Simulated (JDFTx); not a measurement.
# A series of single points on PbS

System: PbS (Cmcm, 4 atoms in the cell).
Method: Kohn-Sham DFT of a periodic cell, PBEsol, PseudoDojo-SR-PBEsol-0.4.1-standard, no spin polarisation (JDFTx 1.7.0 (patched build)).

The 7 runs differ only in the geometry, by an even scaling of the cell at fixed fractional positions. The structure derives from a Materials Project entry.

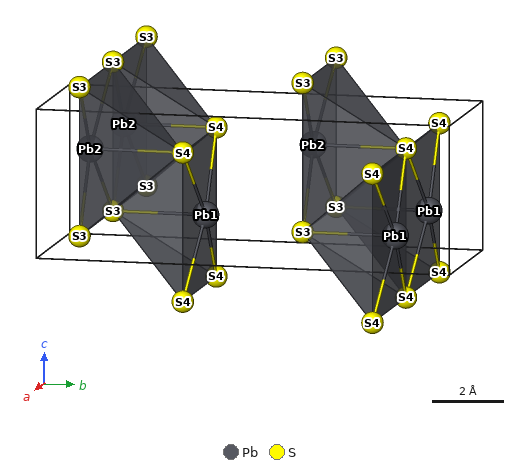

Figure 1. The structure of run 4 (polyhedral view of the cell 2 times as large as that of the calculation, set on its symmetry axes, seen slightly off an axis; polyhedra are completed across the faces of the cell; atoms are numbered from 1 in the order of the input).

**Input of run 4**
```
lattice \
    3.9305409457     3.9305409457     0.0000000000 \
  -11.3219102062    11.3219102062     0.0000000000 \
    0.0000000000     0.0000000000     8.0867445760
coords-type Lattice
ion Pb     0.1305633500     0.8694366500     0.2500000000 1
ion Pb     0.8694366500     0.1305633500     0.7500000000 1
ion S      0.3547970900     0.6452029100     0.2500000000 1
ion S      0.6452029100     0.3547970900     0.7500000000 1

ion-species pseudo/Pb.upf
ion-species pseudo/S.upf
elec-cutoff 28 224
elec-ex-corr gga-PBEsol
kpoint-folding 7 7 6
elec-smearing Fermi 0.0018374661
elec-n-bands 27
electronic-SCF nIterations 100 energyDiffThreshold 1e-09
electronic-minimize nIterations 30 energyDiffThreshold 1e-7
forces-output-coords Cartesian

dump-name run.$VAR
dump End Ecomponents EigStats BandEigs Kpoints Forces Stress
```

Command:
```bash
jdftx -c 1 -i PbS.in -o PbS.out
```

Run 5 differs from it as follows:
```diff
-    3.9305409457     3.9305409457     0.0000000000 \
-  -11.3219102062    11.3219102062     0.0000000000 \
-    0.0000000000     0.0000000000     8.0867445760
+    3.9565717768     3.9565717768     0.0000000000 \
+  -11.3968919291    11.3968919291     0.0000000000 \
+    0.0000000000     0.0000000000     8.1403007366
```

**Results, with one run withheld**

```csv
run,volume per atom (Å³),"free energy per atom, from the lowest run given (meV)",pressure (GPa),gap on the mesh (eV)
1,25.064,3.87,1.83,1.00
2,25.597,0.00,0.51,1.05
3,26.130,0.31,−0.68,1.10
4,26.664,4.37,−1.74,1.15
5,27.197,?,?,?
6,27.730,22.17,−3.55,1.22
7,28.263,35.24,−4.30,1.24
```

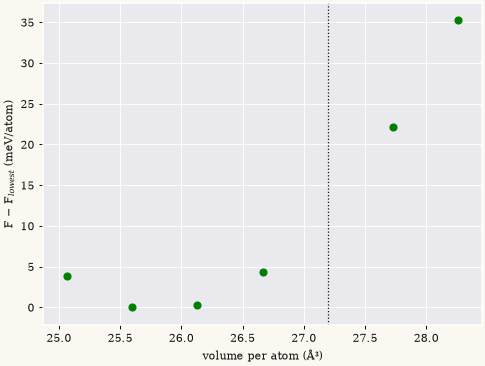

Figure 2. Free energy per atom of the runs given; the dotted line marks run 5.

Estimate the energy of run 5 from the others.

A cubic polynomial in V^(−2/3) (the Birch–Murnaghan form), fitted to the 6 runs given, misses them by under 0.01 meV per atom. With x = V^(−2/3) − 0.11241 Å⁻², it reads F = 3.0534 − 3296 x + 7.9426e+05 x² + 1.4552e+06 x³ (meV per atom). At run 5 it gives 11.77 meV per atom, and the run itself gives 11.77. The slope of the fit gives a pressure −dF/dV of −2.69 GPa there, and the run prints −2.70 GPa. The fit has its minimum at 25.819 Å³ per atom, where V d²F/dV² gives 58.1 GPa. Cell shape and fractional positions are held, so this is the stiffness under even scaling; the relaxed bulk modulus wasn't computed and can be far lower in a crystal of layers, chains or molecules like this one. The gap on the mesh goes, without turning, from 1.00 eV in run 1 to 1.24 eV in run 7; run 5 has 1.19 eV. These are gaps of this functional on this mesh, which can miss the band edges; they aren't the measured gap.

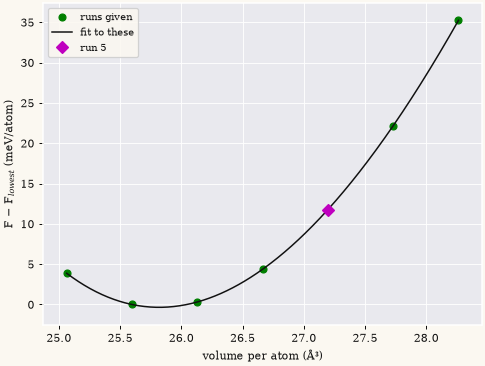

Figure 3. The fit and the withheld run.

**Some lines of the output (run 5)**
```
[...]
unit cell volume = 734.135
     Etot =     -141.3109615896246112
        F =     -141.3109616018277563
	HOMO-LUMO gap: +0.043627
	Optical gap  : +0.048827 at state 20 ( [ +0.142857 +0.285714 +0.000000 ] spin 0 )
```

Notes: Spin–orbit coupling is left out, which matters for Pb.

Cost: 7 timed runs behind this (PBEsol equation of state; inputs of 4 atoms) needed 9.4 to 15 min of wall time each (median 9.7 min), on one thread of AMD EPYC 7R43 (Zen 3). The hosts were shared with other jobs.
